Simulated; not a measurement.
## Geometry relaxation of MnHg (part 2 of 2)

MnHg (Pm-3m, 2 atoms in the cell); DFT PBEsol, scalar-relativistic, plane waves, PAW, spin-polarised; cutoff 420 eV, 14×14×14 k-mesh, Gaussian smearing of 0.1 eV, collinear spins. The structure derives from an entry of the Crystallography Open Database. It belongs to a series of runs on one base structure; here: relaxed at 40 GPa.

Geometry of the input (Å; fractional positions):
```
2.9994  0.0000  0.0000
0.0000  2.9994  0.0000
0.0000  0.0000  2.9996
Mn 0.5000  0.5000  0.5000
Hg 0.0000  0.0000  0.0000
```

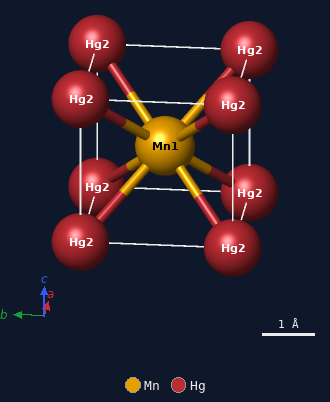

**Figure 1.** The geometry at step 2 of the log (ball-and-stick view of the cell of the calculation, seen at an oblique angle; atoms are numbered from 1 in the order of the input).

Output, continued:
```
relax step   3: F+E_penalty+E_count = -17535.34769925 eV  Δ(F+E_penalty+E_count) = -4.089e-2 eV  max|allowed force component| = 2.998e-29 eV/Å  Δτ_max = 0.0000 Å  P = +39.960 GPa  Ω = 26.687 Å³  energy of the carried Pulay correction = +1.275e-4 eV  (7 SCF iters, dr2 threshold 2.00e-7 eV, accepted)
Basis set: ecut = 420 eV, 485 PW (Γ), exchange–correlation on 40×40×40 points (8 copies of the dense FFT grid, shifted against one another)
Initial wavefunctions: pseudopotential atomic-orbital guess (no wavefunctions were taken with the density)
iter 1 solved again at ethr=1.81e-9 eV; its pass at ethr=3.10e-3 eV (dr2=6.33e-7 eV) is discarded
SCF iter   1: F=—  HF=-17535.347571 eV  |F-HF|=—  |Δ(HF+E_count)|=         —  Δρ=1.61e-5 (↑1.38e-5 ↓1.61e-5)  dr2=4.53e-8  dr2_m=2.91e-9  M=2.760 μB ∫|m|=2.938 μB  β_m=0.65  ethr=1.81e-9  ⟨swp⟩=3.8  Hψ=99163  notcnv=0
preconditioner: auto → none  [metal: Δε(μ)=0.000 eV  Ē_g=12.723 eV  σ=0.100 eV  W_gap=0.00  n_scr=6 (ndim 8)  ℏωp=31.3 eV  f_vac=0.000  D(μ)=1.75/eV (n_scr^D=18)]
SCF iter   2: F=—  HF=-17535.347571 eV  |F-HF|=—  |Δ(HF+E_count)|=   1.81e-9  Δρ=6.01e-6 (↑4.90e-6 ↓6.01e-6)  dr2=1.16e-8  dr2_m=1.10e-9  M=2.759 μB ∫|m|=2.938 μB  β_m=0.50  ethr=1.29e-10  ⟨swp⟩=2.0  Hψ=23916  notcnv=0
SCF iter   3: F=—  HF=-17535.347571 eV  |F-HF|=—  |Δ(HF+E_count)|=   8.48e-9  Δρ=3.71e-6 (↑3.38e-6 ↓3.71e-6)  dr2=1.13e-9  dr2_m=1.65e-9  M=2.759 μB ∫|m|=2.938 μB  β_m=0.56  ethr=3.31e-11  ⟨swp⟩=2.0  Hψ=18751  notcnv=0
SCF iter   4: F=—  HF=-17535.347571 eV  |F-HF|=—  |Δ(HF+E_count)|=   6.47e-9  Δρ=2.51e-6 (↑1.12e-6 ↓2.51e-6)  dr2=8.86e-10  dr2_m=7.18e-10  M=2.759 μB ∫|m|=2.938 μB  β_m=0.78  ethr=3.24e-12  ⟨swp⟩=2.0  Hψ=22233  notcnv=0
SCF iter   5: F=—  HF=-17535.347571 eV  |F-HF|=—  |Δ(HF+E_count)|=   6.72e-9  Δρ=5.99e-6 (↑5.99e-6 ↓2.27e-6)  dr2=2.67e-9  dr2_m=4.02e-9  M=2.759 μB ∫|m|=2.938 μB  β_m=0.63  ethr=2.53e-12  ⟨swp⟩=2.1  Hψ=23555  notcnv=0  recentre
SCF iter   6: F=—  HF=-17535.347571 eV  |F-HF|=—  |Δ(HF+E_count)|=  4.26e-10  Δρ=1.32e-6 (↑1.32e-6 ↓4.79e-7)  dr2=2.06e-10  dr2_m=1.82e-10  M=2.759 μB ∫|m|=2.938 μB  β_m=0.81  ethr=2.53e-12  ⟨swp⟩=2.0  Hψ=19880  notcnv=0
SCF iter   7: F=—  HF=-17535.347571 eV  |F-HF|=—  |Δ(HF+E_count)|=  3.64e-12  Δρ=3.62e-7 (↑3.62e-7 ↓1.01e-7)  dr2=3.79e-11  dr2_m=7.49e-12  M=2.759 μB ∫|m|=2.938 μB  β_m=0.76  ethr=1.00e-12  ⟨swp⟩=1.8  Hψ=14493  notcnv=0
SCF iter   8: F=-17535.347571 eV  HF=-17535.347571 eV  |F-HF|=7.28e-12  |Δ(HF+E_count)|=  1.82e-11  Δρ=1.12e-7 (↑1.07e-7 ↓1.12e-7)  dr2=1.28e-11  dr2_m=7.51e-14  M=2.759 μB ∫|m|=2.938 μB  ethr=1.00e-12  ⟨swp⟩=2.7  Hψ=41744  notcnv=0
SCF 4 converged in 8 iterations: F = -17535.347571 eV  dr2 = 1.28e-11
relax step   4: F+E_penalty+E_count = -17535.34757107 eV  Δ(F+E_penalty+E_count) = +1.282e-4 eV  max|allowed force component| = 1.578e-30 eV/Å  Δτ_max = 0.0000 Å  P = +39.962 GPa  Ω = 26.687 Å³  stress off target by 4.17e-2 GPa  SCF on the basis re-selected at this cell (its energy is not comparable with the rows above)  (8 SCF iters)
```

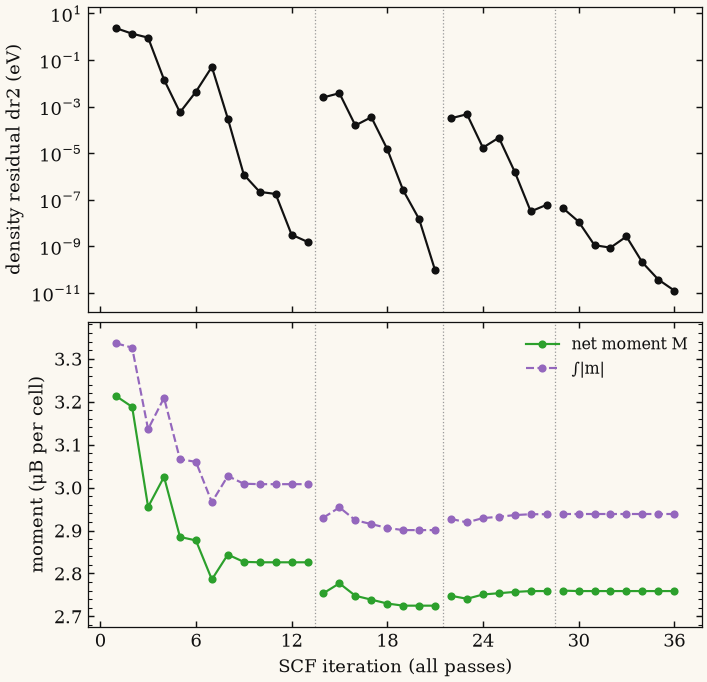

**Figure 2.** Convergence of the self-consistent field: density residual dr2 and magnetic moment against the SCF iteration. The dotted lines part the SCF passes of the relaxation: geometry steps, rejected trials and re-solves on a re-selected basis. The passes take 13, 8, 7 and 8 iterations. The net moment goes from 3.2 to 2.8 μB per cell.

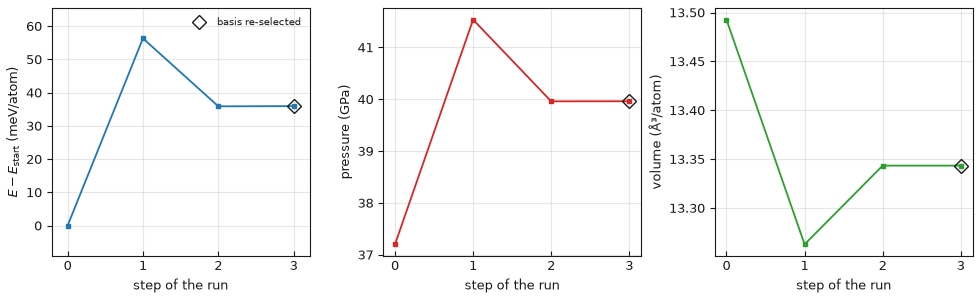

**Figure 3.** Progress of the relaxation, step by step (the first geometry is step 0 here and step 1 in the log). The energy rises by 35.9 meV per atom in 2 geometry steps. All forces vanish by symmetry, so only the cell relaxes. The pressure goes from 37.20 to 39.96 GPa. No atom moves by more than 0.005 Å relative to the cell. The volume changes by −1.1 %, with a = b 2.999 → 2.988 Å (−0.4 %), c 3.000 → 2.989 Å (−0.4 %). Among the contacts that change: Mn1–Hg2 2.598 → 2.588 Å. The space group stays Pm-3m (No. 221). A last SCF at the same geometry on a re-selected plane-wave basis shifts the energy by +0.1 meV per atom. (Atoms are counted from 1 in the order of the input.)

```
basis re-selected at this cell: Δ(F+E_penalty+E_count) = +1.282e-4 eV, ΔP = +0.002 GPa vs the last step (what re-selecting the basis moved, of the pressure what is left beyond the Pulay correction that the steps carried, after the strain that the cell walked since its last selection, with what the two solves' SCF thresholds leave and, on support functions, any second-order correction that the steps lacked; it is no measure of the basis error at this ecutwfc). The dense FFT grid was sized anew with the basis: this SCF ran on 20×20×20 points, the steps before it on 24×24×24, so part of this shift can come from that change (see relax.cell in the input reference). This SCF's stress stands 4.17e-2 GPa from its target on what of the cell is left free (relax.cell.stress_tol is 8.00e-2 GPa) and its largest allowed force component is 1.58e-30 eV/Å (relax.f_tol is 8.00e-3 eV/Å): within both
SCF converged after 8 iterations
Magnetization: 2.7594 μB (18.8797 up, 16.1203 down)
Absolute magnetization: 2.9448 μB (∫|ρ↑−ρ↓|, with the PAW one-centre terms)
Spin contamination: 0.0712 ħ² per cell (⟨S²⟩ above its minimum at these occupations)
Per-site moments (μB) at R_I (Å): [(2.716456576395261, 1.0675465370762327), (0.01044436415604861, 1.0675465370762327)]
Free energy (F): -17535.347571 eV
Harris-Foulkes:  -17535.347571 eV  (|F-HF|=7.28e-12)
Internal energy: -17535.338809 eV  (E = F + TS)
E sigma→0 (E₀):  -17535.343190 eV
Entropy (-TS):   -0.008762 eV (-4.381 meV/atom)
Fermi energy:    22.964078 eV
--- Per-component energies (eV) ---
  E_band       = -367.463420
  E_kinetic    = 920.728946
  E_local      = -3420.811477  (includes V_loc(G=0)·N_el)
  E_nonlocal   = 321.051598
  E_hartree    = 1484.774602
  E_xc         = -336.989945
  E_vxc        = -413.734008  (∫ρ·V_xc dr)
  E_paw        = -11072.907468  (= ΣΔE_a)
  E_vpaw       = -744.248701  (= ΣTr[D̂ρ^β])
  E_aug_tail   = 0.000897  (compensation charges beyond the density's cutoff)
  E_ewald      = -5431.684263
  E_core_change = 0.498302  (= ΣΔE_core)
  E_smearing   = -0.008762  (= −TS)
  E_closure    = 0.000000  (closes the sum)
  Σ components = -17535.347571   (vs F -17535.347571, Δ=0.00e0)
--- Forces (eV/Å), atoms counted from 1 ---
  atom   1  Mn     0.00000000     0.00000000     0.00000000
  atom   2  Hg    -0.00000000     0.00000000     0.00000000
  max |Σ_I F_I| component: 3.16e-30 eV/Å
--- Stress (GPa, compression-positive) ---
       39.958348       0.000000       0.000000
        0.000000      39.958348       0.000000
        0.000000       0.000000      39.967807
  P = ⅓ Tr σ = 39.9615 GPa (399.615 kbar)
--- Band table (eV; the first three rows and the last of 576) ---
  k-point 0 ↑: bands = ["-93.1055", "-57.0685", "-41.4833", "-41.4833", "-41.4833", "-25.9578", "-25.9576", "-25.9576", "11.2096", "13.1284", "13.1287", "15.3405", "15.3405", "15.3409", "20.8771", "20.8774", "22.1158", "22.1158", "22.1158", "29.2480", "29.2515", "29.2515", "36.9791", "37.7567"]
  k-point 1 ↑: bands = ["-93.1055", "-57.0683", "-41.4859", "-41.4831", "-41.4831", "-25.9612", "-25.9575", "-25.9575", "11.3143", "13.1543", "13.1931", "15.3126", "15.3126", "15.3559", "20.8326", "20.8926", "22.0167", "22.0167", "22.0907", "28.6418", "29.4965", "29.4965", "37.2113", "37.6888"]
  k-point 2 ↑: bands = ["-93.1053", "-57.0677", "-41.4930", "-41.4824", "-41.4824", "-25.9708", "-25.9572", "-25.9572", "11.6142", "13.2283", "13.3898", "15.2353", "15.2353", "15.3983", "20.7064", "20.9228", "21.7634", "21.7634", "22.0199", "27.2604", "30.1826", "30.1826", "37.1756", "37.4955"]
  k-point 287 ↓: bands = ["-93.0666", "-54.1101", "-41.4882", "-41.4882", "-41.4882", "-23.1354", "-23.1354", "-23.1353", "13.7010", "13.7015", "13.7015", "16.5553", "16.5558", "20.4085", "20.4085", "20.4085", "24.9956", "24.9958", "25.4627", "30.3476", "30.3476", "30.3487", "30.7344", "30.7344"]
--- Relaxed structure (3 steps of the walk, 3 accepted, 1 SCFs on fresh bases) ---
  F+E_penalty+E_count = -17535.34757107 eV   max|allowed force component| = 1.578e-30 eV/Å   (the final SCF, on the basis selected at the relaxed cell)
  cell:  # Å, volume = 26.6868 Å³
    - [2.988252463726405, 1.9258997617534708e-34, 0.0]
    - [1.9258997617534708e-34, 2.988252463726405, 0.0]
    - [0.0, 0.0, 2.988560960890261]
  atoms:
    - { symbol: Mn, position: [0.5000000000000001, 0.5000000000000001, 0.5] }
    - { symbol: Hg, position: [3.6839363839238025e-37, -1.2541060030378903e-37, 0.0] }
--- Löwdin populations: 2 sites ---
  site symbol       q [e]    m [muB]
     0     Mn     15.1327     2.8610
     1     Hg     19.1434     0.0217
  spilling = 0.020682 (of n_electrons = 35.000000)
```

Trajectory as extended XYZ (Å, eV, eV/Å), 4 frames, from step=1 to step=4:
```
2
Lattice="2.9994 0.0000 0.0000 0.0000 2.9994 0.0000 0.0000 0.0000 2.9996" Properties=species:S:1:pos:R:3:forces:R:3 step=1 energy=-17535.41946 pressure_GPa=37.20
Mn    1.4997    1.4997    1.4998    0.0000   0.0000   0.0000
Hg    0.0000    0.0000    0.0000    0.0000   0.0000   0.0000
2
Lattice="2.9823 0.0000 0.0000 0.0000 2.9823 0.0000 0.0000 0.0000 2.9825" Properties=species:S:1:pos:R:3:forces:R:3 step=2 energy=-17535.30681 pressure_GPa=41.54
Mn    1.4911    1.4911    1.4912    0.0000   0.0000   0.0000
Hg    0.0000    0.0000    0.0000    0.0000   0.0000   0.0000
2
Lattice="2.9883 0.0000 0.0000 0.0000 2.9883 0.0000 0.0000 0.0000 2.9886" Properties=species:S:1:pos:R:3:forces:R:3 step=3 energy=-17535.34770 pressure_GPa=39.96
Mn    1.4941    1.4941    1.4943    0.0000   0.0000   0.0000
Hg    0.0000    0.0000    0.0000    0.0000   0.0000   0.0000
2
Lattice="2.9883 0.0000 0.0000 0.0000 2.9883 0.0000 0.0000 0.0000 2.9886" Properties=species:S:1:pos:R:3:forces:R:3 step=4 energy=-17535.34757 pressure_GPa=39.96
Mn    1.4941    1.4941    1.4943    0.0000   0.0000   0.0000
Hg    0.0000    0.0000    0.0000    0.0000   0.0000   0.0000
```

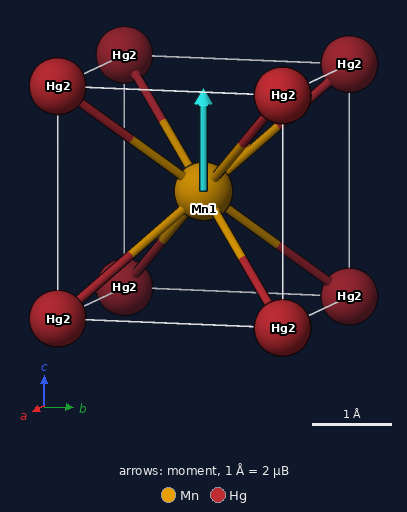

**Figure 4.** Magnetic moments of the sites as teal arrows (ball-and-stick view of the cell of the calculation, seen slightly off an axis; atoms are numbered from 1 in the order of the input); small moments hardly show. The run is collinear, so the axis drawn is arbitrary. Site moments: Mn1 (2.72 μB). They are counted near the atoms and needn't add up to the moment of the cell.

Summary:

| quantity | value |
| --- | --- |
| outcome | converged |
| space group (tolerance 0.01 Å) | Pm-3m (221) |
| electrons treated | 35 |
| free energy | −17535.3476 eV |
| Fermi energy | 22.964 eV |
| gap on the k-point mesh | none (metallic) |
| net moment of the cell | 2.76 μB |
| integrated absolute moment | 2.94 μB |
| pressure | 39.96 GPa |
| final volume | 26.69 Å³ |
| largest force (length of the vector) at the end | under 0.001 eV/Å |
| final cell | a = 2.988 Å, b = 2.988 Å, c = 2.989 Å, α = 90.00°, β = 90.00°, γ = 90.00° |
| wall time | 1.7 min |
| peak memory | 0.61 GiB |

Warnings of the run: near-symmetries of the structure were not used. Spin–orbit coupling is left out, which matters for Hg. The cell was relaxed to the target pressure of the input; what is minimised is then the enthalpy E + pV.
